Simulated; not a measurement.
## Ti$_{8}$H: geometry relaxation (part 1 of 2)

- system: Ti$_{8}$H (P-6m2, 9 atoms in the cell)
- method: DFT PBE, scalar-relativistic, plane waves, PAW, no spin polarisation

The structure derives from an entry of the Crystallography Open Database. It belongs to a series of runs on one base structure; here: 1 H put on empty site 2 of 4 host cells, relaxed. Figures and captions count atoms from 1; the log counts them from 0 in places.

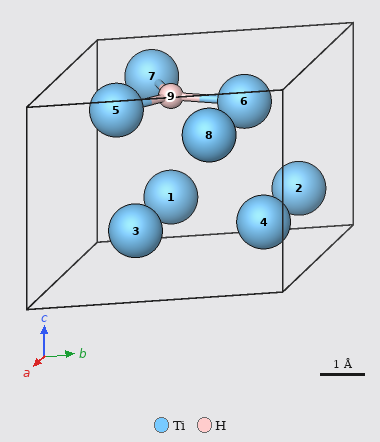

*The starting structure (ball-and-stick view of the cell of the calculation, seen slightly off an axis; atoms are numbered from 1 in the order of the input).*

**Key numbers**

| quantity | value |
| --- | --- |
| outcome | converged |
| space group (tolerance 0.01 Å) | P-6m2 (187) |
| electrons treated | 97 |
| free energy | −20013.4553 eV |
| Fermi energy | 13.122 eV |
| gap on the k-point mesh | none (metallic) |
| pressure | −0.05 GPa |
| final volume | 142.71 Å³ |
| largest force (length of the vector) at the end | 0.002 eV/Å |
| final cell | a = 5.961 Å, b = 5.961 Å, c = 4.637 Å, α = 90.00°, β = 90.00°, γ = 120.00° |
| hardware | 2 threads of AMD EPYC (Zen 3), 24 GiB of memory available, shared host |
| wall time | 36 s (CPU time 70 s) |
| peak memory | 0.58 GiB |

**Input**
```yaml
crystal:
  lattice:
    - [6.1400353113, 0.0, 0.0]
    - [-3.0700176556, 5.3174265597, 0.0]
    - [0.0, 0.0, 4.8664840267]
  atoms:
    - { symbol: Ti, position: [0.1666666667, 0.3333333333, 0.25] }
    - { symbol: Ti, position: [0.1666666667, 0.8333333333, 0.25] }
    - { symbol: Ti, position: [0.6666666667, 0.3333333333, 0.25] }
    - { symbol: Ti, position: [0.6666666667, 0.8333333333, 0.25] }
    - { symbol: Ti, position: [0.3333333333, 0.1666666667, 0.75] }
    - { symbol: Ti, position: [0.3333333333, 0.6666666667, 0.75] }
    - { symbol: Ti, position: [0.8333333333, 0.1666666667, 0.75] }
    - { symbol: Ti, position: [0.8333333333, 0.6666666667, 0.75] }
    - { symbol: H, position: [0.1666666667, 0.3333333333, 0.75] }
basis:
  ecutwfc: 420
kpoints:
  mp_grid: { grid: [6, 6, 4] }
hamiltonian:
  xc: pbe
scf:
  occupations: { method: gaussian, width: 0.1 }
output:
  forces: true
  stress: true
  eigenvalues: true
relax:
  adjacent_minimum: "off"
  f_tol: 0.0325
  max_steps: 70
  cell: { stress_tol: 0.24 }
```

Launch command:
```bash
dft run input.yaml --threads 2 --pin off --max-ram 5120MiB --backend cpu --events-out ev --progress --plain --runs-dir out
```

**What the program printed**
```
Engine: dft, x86_64-unknown-linux-gnu
Pseudopotentials: kind: paw
Pseudopotential: Ti, paw, valence charge 12, recommended cutoff 420 eV (normal), Ti.paw
Pseudopotential: H, paw, valence charge 1, recommended cutoff 420 eV (normal), H.paw
Functional definition: PBE
  parameter kappa = 0.804
  parameter beta = 0.06672455060314922
  exchange = pbe_x(kappa = kappa, mu = beta*pi^2/3)
  correlation = pbe_c(beta = beta)
Crystal: 9 atoms, lattice volume = 158.887 Å³
Basis set: ecut = 420 eV, 3083 PW (Γ), exchange–correlation on 90×90×72 points (8 copies of the dense FFT grid, shifted against one another)
Bands: 59, of which v1, the nominal top of the filled ones, is band 49 counted from 1 (48 counted from 0)
Symmetry: 12 space group operations
Space group: P-6m2 (ITA 187), of the structure as read, at distance tolerance 5.4e-5 Å
k-points: 21 of 144 (time reversal used)
Non-local potential: Ti, projectors of the file, l = 0: 3, l = 1: 2, l = 2: 3, l = 3: 1
Non-local potential: H, projectors of the file, l = 0: 2, l = 1: 1
PAW form: soft (Blöchl's): semilocal exchange-correlation on the pseudo side does not see the compensation charge
PAW one-centre angular grid: Ti, 590 points (default); XC on 64 Gauss nodes
PAW one-centre angular grid: H, 110 points (default); XC on 64 Gauss nodes
Initial density: superposition of atomic densities (neutral atoms: chi_scale 0, normalization atom), corrected by the library's trained network
Initial wavefunctions: pseudopotential atomic-orbital guess
Functional: x = pbe(κ = 0.804, μ = 0.2195149727645171), c = pbe(β = 0.06672455060314922)
SCF iter   1: F=—  HF=-20012.820713 eV  |F-HF|=—  |Δ(HF+E_count)|=         —  Δρ=1.00e-2  dr2=3.73e-1  ethr=1.77e-3  ⟨swp⟩=6.5  Hψ=5015  notcnv=0
preconditioner: auto → Kerker (q_TF=auto, 2.513 Å⁻¹)  [metal: Δε(μ)=0.024 eV  Ē_g=2.421 eV  σ=0.100 eV  W_gap=0.13  n_scr=44 (ndim 8)  ℏωp=16.9 eV  f_vac=0.000  D(μ)=12.91/eV (n_scr^D=148)]
SCF iter   2: F=—  HF=-20012.801575 eV  |F-HF|=—  |Δ(HF+E_count)|=   1.91e-2  Δρ=3.94e-3  dr2=4.44e-2  ethr=3.85e-4  ⟨swp⟩=1.2  Hψ=1432  notcnv=0
SCF iter   3: F=—  HF=-20012.799412 eV  |F-HF|=—  |Δ(HF+E_count)|=   2.16e-3  Δρ=1.15e-3  dr2=2.50e-3  ethr=4.58e-5  ⟨swp⟩=2.0  Hψ=1398  notcnv=0
SCF iter   4: F=—  HF=-20012.799243 eV  |F-HF|=—  |Δ(HF+E_count)|=   1.69e-4  Δρ=4.01e-4  dr2=3.35e-4  ethr=2.58e-6  ⟨swp⟩=2.0  Hψ=1575  notcnv=0
SCF iter   5: F=—  HF=-20012.799192 eV  |F-HF|=—  |Δ(HF+E_count)|=   5.09e-5  Δρ=9.69e-5  dr2=1.90e-5  ethr=3.46e-7  ⟨swp⟩=2.2  Hψ=1709  notcnv=0
SCF iter   6: F=—  HF=-20012.799222 eV  |F-HF|=—  |Δ(HF+E_count)|=   2.99e-5  Δρ=2.16e-5  dr2=9.57e-7  ethr=1.95e-8  ⟨swp⟩=2.0  Hψ=1594  notcnv=0
SCF iter   7: F=—  HF=-20012.799222 eV  |F-HF|=—  |Δ(HF+E_count)|=   5.21e-8  Δρ=8.15e-6  dr2=1.42e-7  ethr=1.03e-10  ⟨swp⟩=8.4  Hψ=4626  notcnv=0
SCF iter   8: F=-20012.799222 eV  HF=-20012.799222 eV  |F-HF|=8.42e-9  |Δ(HF+E_count)|=   1.39e-8  Δρ=2.30e-6  dr2=1.22e-8  ethr=1.03e-10  ⟨swp⟩=4.0  Hψ=3704  notcnv=0
SCF 1 converged in 8 iterations: F = -20012.799222 eV  dr2 = 1.22e-8
  greatest PAW one-centre occupation: 0.999 electrons in one spin orbital (limit 2), on the Ti atom at site 1 (counted from 0), in its partial waves of l = 0
relax step   1: F+E_penalty+E_count = -20012.79922188 eV  Δ(F+E_penalty+E_count) = +0.000e0 eV  max|allowed force component| = 8.301e-1 eV/Å  Δτ_max = 0.0000 Å  P = -9.568 GPa  Ω = 158.887 Å³  (8 SCF iters, dr2 threshold 1.00e-7 eV, accepted)
Crystal: 9 atoms, lattice volume = 137.996 Å³
Basis set: ecut = 420 eV, 2715 PW (Γ), exchange–correlation on 90×90×72 points (8 copies of the dense FFT grid, shifted against one another)
Initial density: handed on by an earlier stage of this run
Initial wavefunctions: those handed on with the density
iter 1 solved again at ethr=2.17e-3 eV; its pass at ethr=3.10e-3 eV (dr2=2.11e0 eV) is discarded
SCF iter   1: F=—  HF=-20013.581484 eV  |F-HF|=—  |Δ(HF+E_count)|=         —  Δρ=2.43e-2  dr2=2.13e0  ethr=2.17e-3  ⟨swp⟩=1.0  Hψ=6127  notcnv=0
preconditioner: auto → Kerker (q_TF=auto, 2.573 Å⁻¹)  [metal: Δε(μ)=0.018 eV  Ē_g=2.696 eV  σ=0.100 eV  W_gap=0.10  n_scr=44 (ndim 8)  ℏωp=18.2 eV  f_vac=0.000  D(μ)=9.40/eV (n_scr^D=94)]
SCF iter   2: F=—  HF=-20013.420235 eV  |F-HF|=—  |Δ(HF+E_count)|=   1.61e-1  Δρ=9.29e-3  dr2=3.86e-1  ethr=2.17e-3  ⟨swp⟩=2.4  Hψ=1448  notcnv=0  defer=1
SCF iter   3: F=—  HF=-20013.385549 eV  |F-HF|=—  |Δ(HF+E_count)|=   3.47e-2  Δρ=4.07e-3  dr2=3.70e-2  ethr=3.98e-4  ⟨swp⟩=2.1  Hψ=1775  notcnv=0  defer=1
SCF iter   4: F=—  HF=-20013.382100 eV  |F-HF|=—  |Δ(HF+E_count)|=   3.45e-3  Δρ=2.33e-3  dr2=2.09e-2  ethr=3.82e-5  ⟨swp⟩=2.1  Hψ=1848  notcnv=0  defer=10
SCF iter   5: F=—  HF=-20013.380903 eV  |F-HF|=—  |Δ(HF+E_count)|=   1.20e-3  Δρ=1.16e-3  dr2=4.97e-3  ethr=2.15e-5  ⟨swp⟩=1.1  Hψ=1233  notcnv=0  defer=10
SCF iter   6: F=—  HF=-20013.380578 eV  |F-HF|=—  |Δ(HF+E_count)|=   3.26e-4  Δρ=2.13e-4  dr2=1.56e-4  ethr=5.12e-6  ⟨swp⟩=1.9  Hψ=1293  notcnv=0  defer=10
SCF iter   7: F=—  HF=-20013.380686 eV  |F-HF|=—  |Δ(HF+E_count)|=   1.09e-4  Δρ=3.06e-5  dr2=2.62e-6  ethr=1.61e-7  ⟨swp⟩=2.0  Hψ=1497  notcnv=0  defer=10
SCF iter   8: F=-20013.380686 eV  HF=-20013.380686 eV  |F-HF|=4.61e-8  |Δ(HF+E_count)|=   7.09e-8  Δρ=6.06e-6  dr2=6.47e-8  ethr=9.28e-10  ⟨swp⟩=8.4  Hψ=4821  notcnv=0
SCF 2 converged in 8 iterations: F = -20013.380686 eV  dr2 = 6.47e-8
  greatest PAW one-centre occupation: 0.999 electrons in one spin orbital (limit 2), on the Ti atom at site 7 (counted from 0), in its partial waves of l = 0
relax step   2: F+E_penalty+E_count = -20013.38068623 eV  Δ(F+E_penalty+E_count) = -5.815e-1 eV  max|allowed force component| = 4.005e-1 eV/Å  Δτ_max = 0.1052 Å  P = +3.996 GPa  Ω = 137.996 Å³  energy of the carried Pulay correction = +3.414e-3 eV  (8 SCF iters, dr2 threshold 9.00e-7 eV, accepted)
Crystal: 9 atoms, lattice volume = 143.595 Å³
Basis set: ecut = 420 eV, 2823 PW (Γ), exchange–correlation on 90×90×72 points (8 copies of the dense FFT grid, shifted against one another)
iter 1 solved again at ethr=4.15e-4 eV; its pass at ethr=3.10e-3 eV (dr2=4.02e-1 eV) is discarded
SCF iter   1: F=—  HF=-20013.484054 eV  |F-HF|=—  |Δ(HF+E_count)|=         —  Δρ=1.05e-2  dr2=4.04e-1  ethr=4.15e-4  ⟨swp⟩=1.1  Hψ=6029  notcnv=0
preconditioner: auto → Kerker (q_TF=auto, 2.556 Å⁻¹)  [metal: Δε(μ)=0.008 eV  Ē_g=2.597 eV  σ=0.100 eV  W_gap=0.05  n_scr=44 (ndim 8)  ℏωp=17.8 eV  f_vac=0.000  D(μ)=13.47/eV (n_scr^D=150)]
SCF iter   2: F=—  HF=-20013.461095 eV  |F-HF|=—  |Δ(HF+E_count)|=   2.30e-2  Δρ=3.89e-3  dr2=6.96e-2  ethr=4.15e-4  ⟨swp⟩=1.5  Hψ=1271  notcnv=0
SCF iter   3: F=—  HF=-20013.455427 eV  |F-HF|=—  |Δ(HF+E_count)|=   5.67e-3  Δρ=7.78e-4  dr2=2.14e-3  ethr=7.18e-5  ⟨swp⟩=2.0  Hψ=1342  notcnv=0
SCF iter   4: F=—  HF=-20013.455110 eV  |F-HF|=—  |Δ(HF+E_count)|=   3.17e-4  Δρ=1.56e-4  dr2=6.69e-5  ethr=2.20e-6  ⟨swp⟩=2.0  Hψ=1595  notcnv=0
SCF iter   5: F=—  HF=-20013.455198 eV  |F-HF|=—  |Δ(HF+E_count)|=   8.76e-5  Δρ=4.83e-5  dr2=4.79e-6  ethr=6.90e-8  ⟨swp⟩=2.0  Hψ=1592  notcnv=0
SCF iter   6: F=-20013.455197 eV  HF=-20013.455197 eV  |F-HF|=1.49e-7  |Δ(HF+E_count)|=   4.15e-7  Δρ=1.27e-5  dr2=2.65e-7  ethr=9.28e-10  ⟨swp⟩=9.0  Hψ=4962  notcnv=0
SCF 3 converged in 6 iterations: F = -20013.455197 eV  dr2 = 2.65e-7
relax step   3: F+E_penalty+E_count = -20013.45519725 eV  Δ(F+E_penalty+E_count) = -7.451e-2 eV  max|allowed force component| = 5.694e-2 eV/Å  Δτ_max = 0.0321 Å  P = -0.740 GPa  Ω = 143.595 Å³  energy of the carried Pulay correction = +2.453e-3 eV  (6 SCF iters, dr2 threshold 9.00e-7 eV, accepted)
Crystal: 9 atoms, lattice volume = 142.711 Å³
iter 1 solved again at ethr=5.59e-6 eV; its pass at ethr=3.10e-3 eV (dr2=5.42e-3 eV) is discarded
SCF iter   1: F=—  HF=-20013.458829 eV  |F-HF|=—  |Δ(HF+E_count)|=         —  Δρ=1.23e-3  dr2=5.65e-3  ethr=5.59e-6  ⟨swp⟩=2.6  Hψ=5449  notcnv=0
preconditioner: auto → Kerker (q_TF=auto, 2.558 Å⁻¹)  [metal: Δε(μ)=0.014 eV  Ē_g=2.607 eV  σ=0.100 eV  W_gap=0.08  n_scr=44 (ndim 8)  ℏωp=17.9 eV  f_vac=0.000  D(μ)=12.75/eV (n_scr^D=148)]
SCF iter   2: F=—  HF=-20013.458488 eV  |F-HF|=—  |Δ(HF+E_count)|=   3.41e-4  Δρ=4.50e-4  dr2=9.44e-4  ethr=5.59e-6  ⟨swp⟩=1.0  Hψ=1240  notcnv=0
SCF iter   3: F=—  HF=-20013.458401 eV  |F-HF|=—  |Δ(HF+E_count)|=   8.65e-5  Δρ=9.90e-5  dr2=3.48e-5  ethr=9.73e-7  ⟨swp⟩=2.0  Hψ=1370  notcnv=0
SCF iter   4: F=—  HF=-20013.458511 eV  |F-HF|=—  |Δ(HF+E_count)|=   1.10e-4  Δρ=2.08e-5  dr2=1.24e-6  ethr=3.59e-8  ⟨swp⟩=2.0  Hψ=1595  notcnv=0
iter 5 did not close the SCF: its close was put off for the readings that it lacked (scf_convergence_deferred on its scf_iter line)
SCF iter   5: F=-20013.458511 eV  HF=-20013.458511 eV  |F-HF|=3.87e-8  |Δ(HF+E_count)|=   2.88e-7  Δρ=7.03e-6  dr2=6.79e-8  ethr=1.28e-9  ⟨swp⟩=2.0  Hψ=1598  notcnv=0
SCF iter   6: F=-20013.458511 eV  HF=-20013.458511 eV  |F-HF|=2.37e-9  |Δ(HF+E_count)|=   4.47e-9  Δρ=1.77e-6  dr2=3.99e-9  ethr=7.00e-11  ⟨swp⟩=2.6  Hψ=3773  notcnv=0
SCF 4 converged in 6 iterations: F = -20013.458511 eV  dr2 = 3.99e-9
relax step   4: F+E_penalty+E_count = -20013.45851086 eV  Δ(F+E_penalty+E_count) = -3.314e-3 eV  max|allowed force component| = 1.806e-3 eV/Å  Δτ_max = 0.0037 Å  P = -0.061 GPa  Ω = 142.711 Å³  energy of the carried Pulay correction = +2.602e-3 eV  (6 SCF iters, dr2 threshold 9.00e-7 eV, accepted)
Basis set: ecut = 420 eV, 2823 PW (Γ), exchange–correlation on 80×80×64 points (8 copies of the dense FFT grid, shifted against one another)
Initial wavefunctions: pseudopotential atomic-orbital guess (no wavefunctions were taken with the density)
iter 1 solved again at ethr=1.14e-6 eV; its pass at ethr=3.10e-3 eV (dr2=1.11e-3 eV) is discarded
SCF iter   1: F=—  HF=-20013.455253 eV  |F-HF|=—  |Δ(HF+E_count)|=         —  Δρ=1.58e-4  dr2=4.10e-6  ethr=1.14e-6  ⟨swp⟩=3.1  Hψ=7544  notcnv=0
eigensolver tolerance schedule: the retry pair's looser diagonalisation over-reported the residual by 269.51 of it (diagonalisation noise at 0.11 of the residual, at the tolerance the schedule requests for it); recorded, not acted on — ethr = c·dr2/N_el stays at c = 1.0e-1
preconditioner: auto → Kerker (q_TF=auto, 2.558 Å⁻¹)  [metal: Δε(μ)=0.010 eV  Ē_g=2.605 eV  σ=0.100 eV  W_gap=0.06  n_scr=44 (ndim 8)  ℏωp=17.9 eV  f_vac=0.000  D(μ)=12.85/eV (n_scr^D=148)]
SCF iter   2: F=—  HF=-20013.455253 eV  |F-HF|=—  |Δ(HF+E_count)|=   5.43e-7  Δρ=8.40e-5  dr2=1.30e-6  ethr=4.22e-9  ⟨swp⟩=2.8  Hψ=2399  notcnv=0
SCF iter   3: F=—  HF=-20013.455256 eV  |F-HF|=—  |Δ(HF+E_count)|=   3.11e-6  Δρ=1.19e-5  dr2=2.74e-8  ethr=1.34e-9  ⟨swp⟩=3.0  Hψ=2369  notcnv=0
SCF iter   4: F=—  HF=-20013.455256 eV  |F-HF|=—  |Δ(HF+E_count)|=   7.38e-8  Δρ=1.95e-6  dr2=2.62e-9  ethr=2.82e-11  ⟨swp⟩=2.2  Hψ=2168  notcnv=0
iter 5 did not close the SCF: its close was put off for the readings that it lacked (scf_convergence_deferred on its scf_iter line)
SCF iter   5: F=-20013.455256 eV  HF=-20013.455256 eV  |F-HF|=8.00e-11  |Δ(HF+E_count)|=   2.58e-9  Δρ=4.67e-7  dr2=2.67e-10  ethr=2.70e-12  ⟨swp⟩=2.1  Hψ=1720  notcnv=0
SCF iter   6: F=-20013.455256 eV  HF=-20013.455256 eV  |F-HF|=7.28e-12  |Δ(HF+E_count)|=  2.91e-11  Δρ=8.76e-8  dr2=9.94e-12  ethr=1.00e-12  ⟨swp⟩=2.2  Hψ=3626  notcnv=0
SCF 5 converged in 6 iterations: F = -20013.455256 eV  dr2 = 9.94e-12
relax step   5: F+E_penalty+E_count = -20013.45525599 eV  Δ(F+E_penalty+E_count) = +3.255e-3 eV  max|allowed force component| = 1.899e-3 eV/Å  Δτ_max = 0.0000 Å  P = -0.046 GPa  Ω = 142.711 Å³  stress off target by 1.71e-1 GPa  SCF on the basis re-selected at this cell (its energy is not comparable with the rows above)  (6 SCF iters)
```

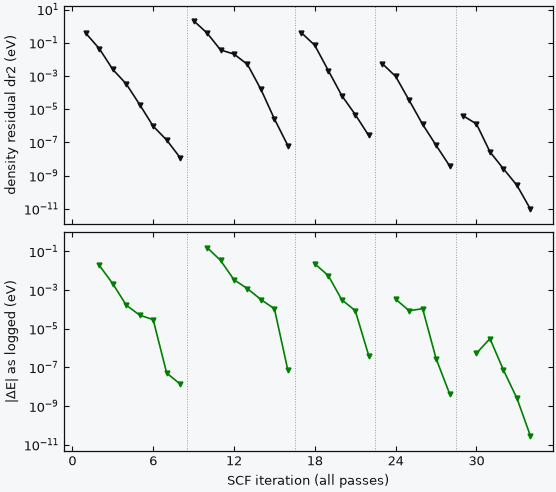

*Convergence of the self-consistent field: density residual dr2 and size of the energy change against the SCF iteration. The dotted lines part the SCF passes of the relaxation: geometry steps, rejected trials and re-solves on a re-selected basis.*

The 5 passes take 6 to 8 iterations each, 34 in all.

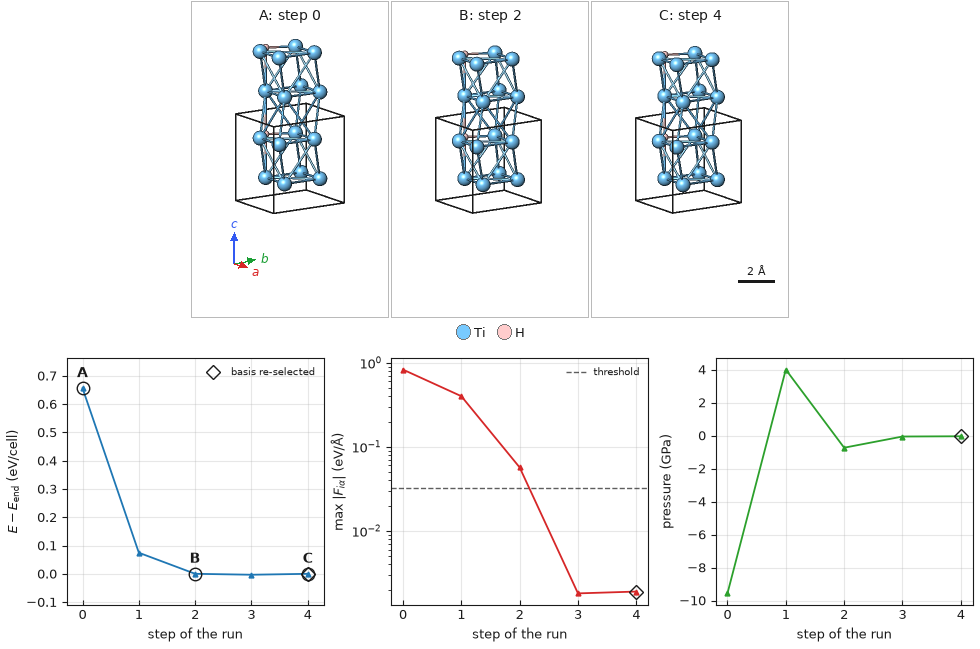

*Frames of the relaxation (ball-and-stick view of the cell of the calculation, repeated 1 × 1 × 2, seen slightly off an axis) above the curves, on which the letters mark them (the first geometry is step 0 here and step 1 in the log).*
